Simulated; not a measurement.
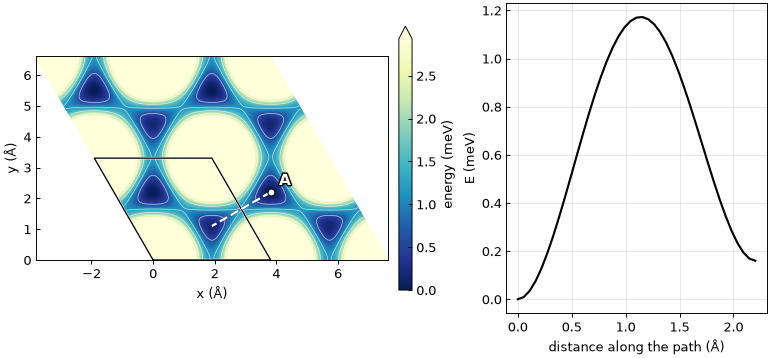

CO on a Si(001) slab cut from the P6_3/mmc phase, its upper half relaxed before the scan (8 atoms of substrate and one adsorbate in a 1 × 1 cell). CO (O end down) is moved over the surface cell at a fixed height above a rigid substrate; the origin of the map has the adsorbate above Si8; the height is held at 3.70 Å. Places are given modulo a cell vector. The map is drawn in real space over the plane of the surface. The grid has 6 × 6 points; 10 points were computed and 26 follow by symmetry. All energies are given in meV relative to the lowest grid point. With one adsorbate in each 1 × 1 cell, its nearest image is 3.8 Å away, so neighbouring adsorbates interact. At a fixed height the lowest place need not be the adsorption site. Computed with DFT PBE+D3(BJ), scalar-relativistic, plane waves, PAW. Settings: cutoff 420 eV, k-mesh 9×9×1, gaussian smearing 0.05 eV, no spin polarisation.

In the figure: a smooth colour map with a few white contour lines, a line along the lowest path, the outline of one cell of the 2 × 2 shown, one colour for all values above the top of the scale, the energy along the path at the right, the start A. Between grid points the surface is interpolated.

Describe the path and its barrier.

Answer. The easiest path leads from the well at a threefold hollow, (2/6, 4/6) of the cell vectors to a well of about the same depth at a threefold hollow over a second-layer Si atom, (4/6, 2/6) of the cell vectors. Its highest point lies about 1.2 meV above the bottom of the first well on the interpolated surface, at a bridge site between two Si atoms, (0/6, 3/6) of the cell vectors. Seen from the upper well the barrier is about 1 meV. This is the barrier on the constrained surface; relaxing the other coordinates would change it.

PAW datasets: the set soft_1.

Timing: the run behind this (10 atoms in its input) took 11 min of wall time on one thread of Arm Neoverse N1. Launch command: `dft run input.yaml --threads 1 --pin off --max-ram 3072MiB --backend cpu --events-out ev --progress --plain --runs-dir out`. The host was shared with other jobs. The program was a development build.
